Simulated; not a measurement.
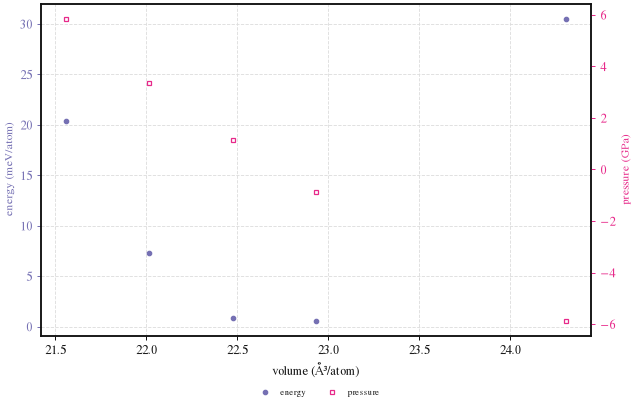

Plotted: energy and pressure against volume for Zr, space group Fm-3m (No. 225).

Structure:
```yaml
crystal:
  lattice:
    - [0.00000, 2.25500, 2.25500]
    - [2.25500, 0.00000, 2.25500]
    - [2.25500, 2.25500, 0.00000]
  atoms:
    - { symbol: Zr, position: [0.00000, 0.00000, 0.00000] }
```

Method: all-electron LAPW DFT, collinear spins; energies at scaled volumes of the given cell, shape and fractions fixed, counted from the fit's minimum, third-order Birch-Murnaghan fit. Level: PBEsol with D4, collinear spin.

k mesh 10×10×10; occupations Fermi–Dirac; smearing width 0.01 eV; potentials all electron LAPW, scalar relativistic; fixed cell moment 1 μB; program settings basis error eV/atom 0.002.

The points at volume 23.39 Å³/atom and 23.85 Å³/atom are left out of the plot. What values does the calculation give there?

```json
{"volume (Å³/atom)": "23.39", "energy (meV/atom)": "5.76", "pressure (GPa)": "-2.69"}
{"volume (Å³/atom)": "23.85", "energy (meV/atom)": "15.86", "pressure (GPa)": "-4.34"}
```

Cost: the PBEsol+D4 equation of state behind this took 31 s (wall time) on one thread of Intel Xeon 6975P-C (Granite Rapids). The host was shared, so the time is rough. The program was a development build.
